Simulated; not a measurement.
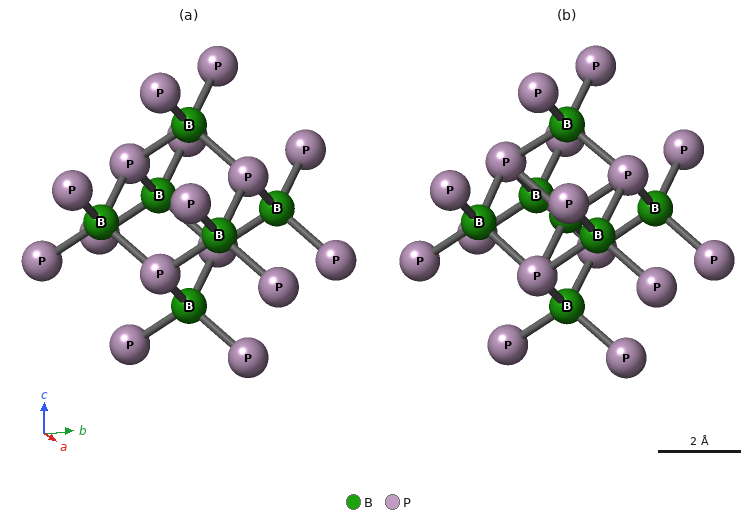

Left: perfect BP. Right: the same region with one point defect, after relaxing the atoms in a supercell of 32 sites. A ball-and-stick model of the atoms within 3.8 Å of one point, seen slightly off an axis.

Level of theory: DFT PBE, scalar-relativistic, plane waves, PAW. Set-up: plane-wave cutoff 420 eV; k-point mesh 2 × 2 × 2; occupations gaussian; smearing width 0.01 eV; mesh shifted by (0.5, 0.5, 0.5); no spin polarisation. The cell is small and the k-mesh coarse, so the numbers are rough. A uniform background neutralises the charged cell. The axes drawn are those of the host's conventional cell.

What kind of defect was made?

An extra boron atom is put between the host's atoms (an interstitial).

The charge state of the cell is +3.

What does the relaxation do around it?

The B atom starts at a place that has, in the undisturbed host, about 4 P at 1.97 Å, 6 B at 2.27 Å around it and ends with 4 P at 2.03 Å, 6 B at 2.28 Å. Of the host's atoms, a boron atom moves furthest from its site, by 0.08 Å.

Wall time of the runs, where recorded: PBE single point (32 atoms), 1.7 s on 4 threads of Arm Neoverse V2; PBE relaxation (33 atoms), 12 s on 4 threads of Arm Neoverse V1. Each time covers all that its run computed. The machines were shared, so the times are rough. The program was a development build.
